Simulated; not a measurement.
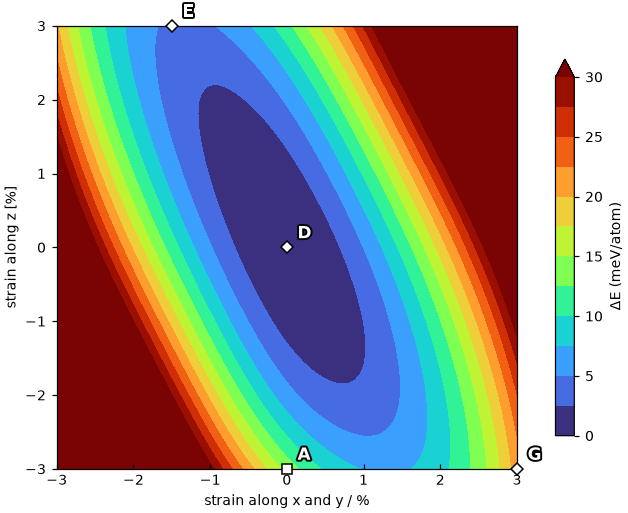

W3O (Pm-3n, No. 223; 8 atoms in the cell). 
- The cell is strained homogeneously, by one strain along x and y and another along z, with fractional coordinates fixed (x, y and z along the cube axes).
- First axis: strain along x and y. Second axis: strain along z.
- The scan uses a 5 × 5 grid.
- Points are written as (first, second).
- All energies are given in meV/atom relative to the lowest grid point.
- Method: DFT PBEsol, scalar-relativistic, plane waves, PAW. Settings: cutoff 420 eV, k-mesh 8×8×8, gaussian smearing 0.15 eV, no spin polarisation.

In the figure: filled contours, one colour for all values above the top of the scale, lettered points. Between grid points the surface is interpolated.

### Is D the lowest point of the computed grid?

Yes. D, at (0.0 %, 0.0 %), has the lowest energy of the grid.

### Rank the lettered points by energy, lowest first.

D (0 meV/atom), E (4.5 meV/atom), A (14 meV/atom), G (21 meV/atom).
